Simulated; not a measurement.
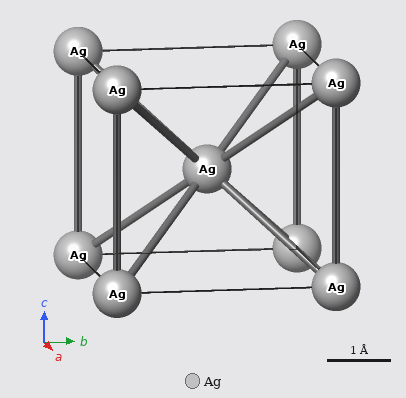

This ball-and-stick model is shown slightly off an axis. One conventional unit cell is outlined, and atoms on its boundary appear in each equivalent place.

Unit-cell dimensions: a = 3.56 Å, b = 3.56 Å, c = 3.31 Å, α = 90.00°, β = 90.00°, γ = 90.00°.

Treated as bonds: Ag–Ag up to 3.37 Å (cut-off distances).

Q: How many atoms are there in one cell?

A: 2 (silver), counting shared atoms by their share.

Q: Lattice type?

A: Body-centred tetragonal.

Q: Determine the space group.

A: I4/mmm (No. 139), with Ag on 2a.

Q: Does the bonding give isolated units, chains, sheets or a framework?

A: The bonds build a three-dimensional framework.

Starting structure: a structure listed in the Materials Project. The cell was then strained or its atoms displaced on purpose. It went into a calculation with the program.

At this level of theory the run's own cell isn't at rest (stretched, at -11 GPa), so its distances can differ from those at equilibrium, the more so the softer the solid.

Run time: the r2SCAN single point behind this took 11 s on one thread of Intel Xeon 6975P-C (Granite Rapids), with a peak memory of 0.54 GiB. Launch command: `dft run input.yaml --threads 1 --pin off --max-ram 2560MiB --backend cpu --events-out ev --progress --plain --runs-dir out`. The host was shared, and the program was a development build.
